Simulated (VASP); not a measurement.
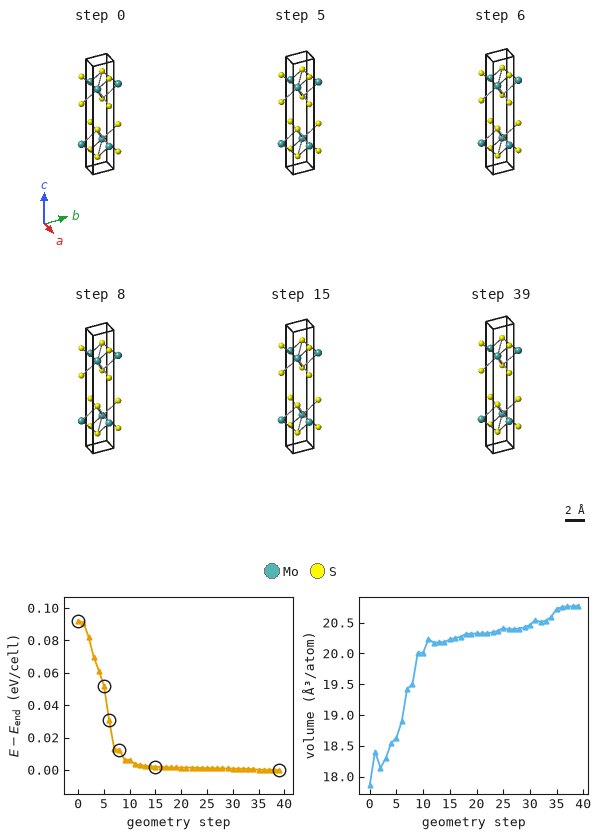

Frames of a relaxation of solid MoS2 (set up in P6_3/mmc), marked on the history of the run. The picture is a ball-and-stick view of the cell of the calculation, seen slightly off an axis.

The run lets cell and atoms move.

Level of theory: Kohn-Sham DFT of a periodic cell, PBE, VASP PAW PBE potentials, recommended (VASP).

Input
```
SYSTEM = MoS2
ALGO = Normal
EDIFF = 1E-7
EDIFFG = -0.01
ENCUT = 600
GGA = PE
IBRION = 2
ISIF = 3
ISMEAR = 0
KPAR = 2
LASPH = .True.
LCHARG = .False.
LREAL = .False.
LWAVE = .False.
NELM = 60
NSW = 40
PREC = Accurate
SIGMA = 0.02
```

Command:
```bash
cat potpaw_PBE.64/Mo_sv/POTCAR potpaw_PBE.64/S/POTCAR > POTCAR
mpirun -np 2 vasp_std > vasp.out
```

Q: Describe the path.

A: The relaxation stopped without meeting its thresholds, so the last structure isn't shown to be converged. The largest moves relative to the cell, 0.24 Å, are those of S atoms. Mo stays in place. Cell: a = b 3.169 → 3.185 Å (+0.5 %), c 12.324 → 14.191 Å (+15.2 %). Volume +16.3 %. Near-neighbour distances that change, for instance: Mo–S 2.408 → 2.412 Å. The space group stays P6_3/mmc (No. 194). After 39 geometry steps the energy has fallen by 92.2 meV per cell of the calculation. Largest force component: 0.079 eV/Å at the start, 0.0069 eV/Å at the end. The pressure goes from 1.86 to 0.04 GPa. The volume changes by over a tenth within one run on a fixed set of plane waves, so the end point should be relaxed again from the new cell. From step 0 to 5: S atoms move most (0.05 Å), volume +4.3 %, energy −40.3 meV per cell of the calculation. From step 5 to 6: S atoms move most (0.03 Å), volume +1.4 %, energy −21.2 meV per cell of the calculation. From step 6 to 8: S atoms move most (0.06 Å), volume +3.2 %, energy −18.2 meV per cell of the calculation. From step 8 to 15: S atoms move most (0.05 Å), volume +3.7 %, energy −10.6 meV per cell of the calculation. From step 15 to 39: S atoms move most (0.04 Å), volume +2.7 %, energy −1.9 meV per cell of the calculation.

Limits of the set-up: without a dispersion correction the spacing of layers or molecules that only dispersion holds together is unreliable.

The PBE cell relaxation behind this (6 atoms in its input) lasted 20 min of wall time on 2 MPI ranks of Intel Xeon Platinum 8559C (Emerald Rapids). The host was shared with other jobs.
